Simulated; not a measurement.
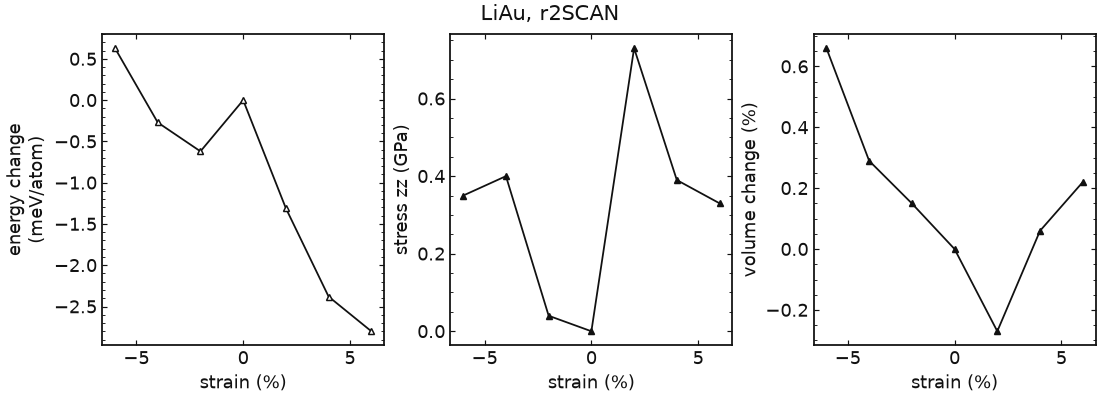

Caption: Energy change, stress zz and volume change against strain for LiAu, space group Pm-3m (No. 221).

The energy falls on both sides, so the starting structure is a maximum along this path and is unstable to this distortion. The energy change is 0.63 meV/atom at strain −6 % and −2.80 meV/atom at 6 %; the lowest computed point is at strain 6 % (−2.80 meV/atom), at the edge of the range, so the minimum may lie beyond it. The stress zz goes from 0.35 GPa at strain −6 % to 0.33 GPa at 6 %, not monotonically, with a low of 0.00 GPa at 0 % and a high of 0.73 GPa at 2 %. The volume change goes from 0.66 % at strain −6 % to 0.22 % at 6 %, not monotonically, with a low of −0.27 % at 2 %. The solid is metallic at every point.

Calculation: energy, stress and cell of a relaxed crystal along a series of strains, atoms and what the cell freedom names relaxed within the symmetry; stress is positive in compression; plane waves with PAW datasets, Γ-centred k mesh; energies extrapolated to zero smearing. Level: r2SCAN, no spin polarisation.

wave cutoff 500 eV; k mesh 14×14×14; occupations Gaussian; smearing width 0.1 eV; strain kind uniaxial along c; cell freedom lengths a and b free, angles held.

Cell as given: a = 3.090 Å, b = 3.090 Å, c = 3.090 Å, α = 90.00°, β = 90.00°, γ = 90.00°; 2 atoms.

Keep in mind: given cell is unstable to this strain.

Wall time of the runs with 2 atoms in the input: r2SCAN single point, 11 s; r2SCAN cell relaxation (6 runs), 85 s to 1.9 min each. They ran on one thread (processor not recorded). This isn't a like-for-like benchmark. The program was a development build.
